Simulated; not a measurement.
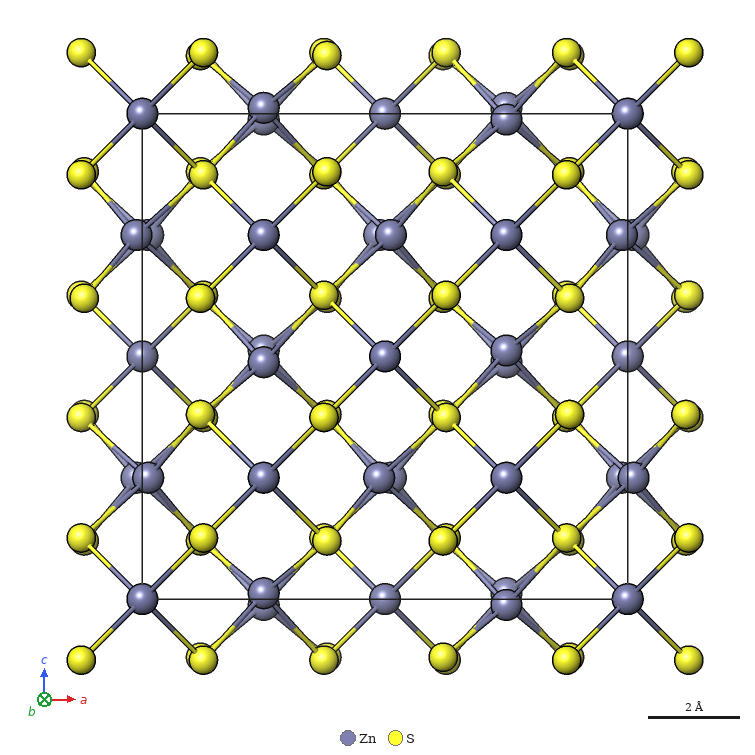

Crystal structure, ball-and-stick style, seen along the b axis. The conventional unit cell is outlined; an atom on or near a face, edge or corner is repeated at each equivalent position. A few atoms beyond the faces are included.

The cell measures a = 10.71 Å, b = 10.71 Å, c = 10.71 Å, α = 90.00°, β = 90.00°, γ = 90.00°.

The composition is Zn$_{7}$S$_{8}$.

**Lattice type?**

Face-centred cubic.

**What surrounds each Zn atom?**

Each Zn has four S in a distorted tetrahedral arrangement at about 2.3 to 2.4 Å.

**How far does the bonding extend?**

The bonds build a three-dimensional framework.

The structure comes from a structure listed in the Materials Project, repeated into a supercell with a point defect put in. The atoms were relaxed in a fixed cell with DFT PBEsol, scalar-relativistic, plane waves, PAW.

Time and hardware: the PBEsol relaxation behind this (15 atoms in its input) took 8.3 s on 4 threads of Arm Neoverse V2, with a peak memory of 0.7 GiB. The host was shared, and the program was a development build.
